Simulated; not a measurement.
## SbAs: an electron-density study

Space group R-3m. No gap opens at this level; semilocal functionals can close small gaps.

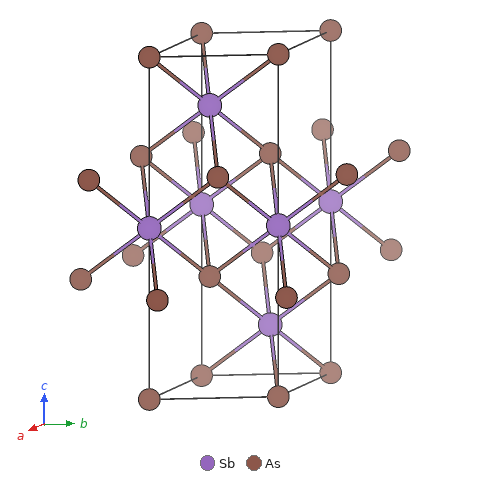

The conventional cell.

The calculation's input:

```
crystal:
  lattice:
    - [2.01275, 1.1620617543, 3.6123333333]
    - [-2.01275, 1.1620617543, 3.6123333333]
    - [0.0, -2.3241235086, 3.6123333333]
  atoms:
    - { symbol: Sb, position: [0.5, 0.5, 0.5] }
    - { symbol: As, position: [0.0, 0.0, 0.0] }
basis:
  ecutwfc: 420
  fft_grid_basis: typed
kpoints:
  mp_grid: { grid: [12, 12, 12] }
hamiltonian:
  xc: pbe
scf:
  occupations: { method: gaussian, width: 0.05 }
output:
  forces: true
  stress: true
  eigenvalues: true
  bader: true
  write_density: true
  volumetric_format: npy
  elf: true
```

Run with:

```sh
dft run input.yaml --threads 1 --pin off --max-ram 2560MiB --backend cpu --events-out ev --progress --plain --runs-dir out
```

The picture shows the conventional cell (a = 4.03 Å, b = 4.03 Å, c = 10.84 Å, α = 90.00°, β = 90.00°, γ = 120.00°).

The calculation used DFT PBE, scalar-relativistic, plane waves, PAW.

Core electrons are frozen (PAW), so the maps are meaningful between the atoms, not at the nuclei.

### 1. Bonding charge

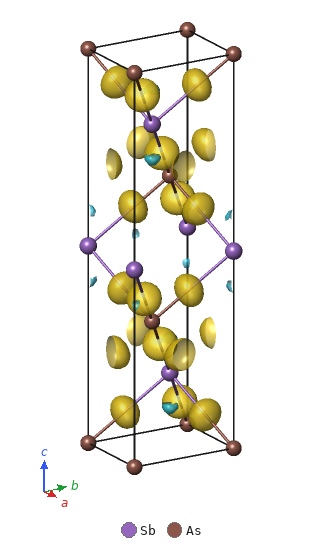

Bonding charge density, ρ(crystal) − Σ ρ(neutral atoms): yellow surfaces at +0.03 and cyan ones at −0.03 e/Å³, in the conventional cell seen slightly off an axis (the regions close to the nuclei are left out). Cores are masked to 0.9 Å (Sb) and 0.8 Å (As).

Question: Where does charge go when the atoms form this crystal?

Answer: As–Sb (2.94 Å): Δρ is +0.05 e/Å³ at the midpoint.
- Over the whole cell, outside the masked cores, the largest gain, 0.05 e/Å³, lies 1.2 Å from an arsenic nucleus and 1.7 Å from an antimony one, and the largest loss lies at the edge of the masked core of Sb.
- The rearranged charge, half the integral of |Δρ|, is about 0.14 e an atom.
- Bader charges: Sb +0.41 and As −0.41 e.

### 2. States by energy

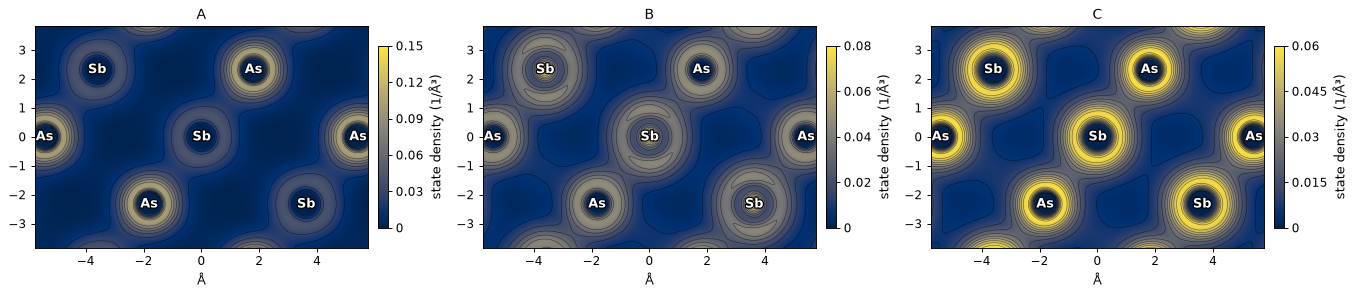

SbAs: densities of the states in three energy windows, on the (110) plane of the conventional cell.

Question: Match the panels to the energy ranges (zero at the Fermi level): −13.4 to −8.9 eV, −8.9 to −4.5 eV and 0.0 to +1.2 eV.

Answer: Panel A: −13.4 to −8.9 eV, the lower third of the occupied valence band, mainly As 4s (45 %), Sb 5s (35 %) and Sb 5p (10 %).
Panel B: 0.0 to +1.2 eV, the empty states just over the Fermi level, mainly Sb 5p (55 %) and As 4p (35 %).
Panel C: −8.9 to −4.5 eV, the middle third of the occupied valence band, mainly Sb 5s (35 %), As 4p (25 %) and Sb 5p (20 %).
The characters are Löwdin shares on a minimal set of atomic orbitals.

### 3. Moving an atom

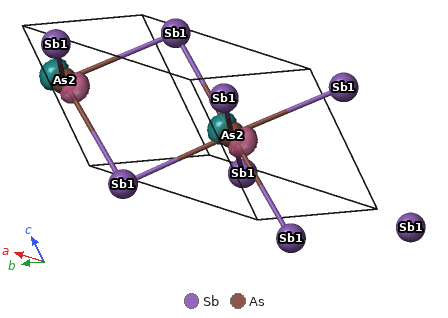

SbAs: one atom of the 2-atom cell (and its periodic copies) was moved a little. Density after less density before, teal at +1 and pink at −1 e/Å³, seen at an oblique angle; cell a = 4.30 Å, b = 4.30 Å, c = 4.30 Å, α = 55.88°, β = 55.88°, γ = 55.88°. The lobes lie largely inside the PAW sphere, where the density is a smoothed one.

Question: Which atom moved, and which way?

Answer: As2 moved towards the teal lobe, up and to the left in the picture. In the run the shift was 0.05 Å roughly along [1 0 0] in the axes of the cell drawn.

Question: How much does the computed force on the atom change?

Answer: The force on it changes by 0.21 eV/Å along the move, in its direction: the position is unstable to this sublattice shift.

### 4. Change of volume

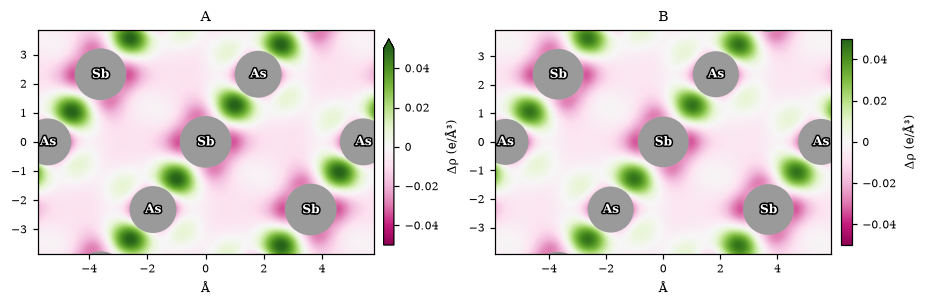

SbAs: deformation density on the (110) plane of the conventional cell at two volumes, with the same fractional coordinates and one colour scale. Grey discs cover the cores. Panel B has 106 % of the volume of panel A.

Question: What changes between the database cell and the scaled one?

Answer: From A to B, As–Sb goes from 2.94 to 3.00 Å, and Δρ at its midpoint from +0.05 to +0.04 e/Å³.
- The pressure is −1.1 GPa in A and −4.3 GPa in B.
- Bader charges in A: Sb +0.41 and As −0.41 e; in B: Sb +0.40 and As −0.40 e.
- The rearranged charge is 0.14 e an atom in A and 0.13 e in B.

### 5. Putting it together

The two pressures give a mean stiffness −ΔP/Δln V of about 54 GPa over this range, with the atoms held at their fractional positions.

Run times: 4 timed runs behind this (inputs of 2 atoms) took 7.2 to 70 s of wall time each, on one thread of Intel Xeon Platinum 8375C (Ice Lake). The hosts were shared, and the program was a development build.
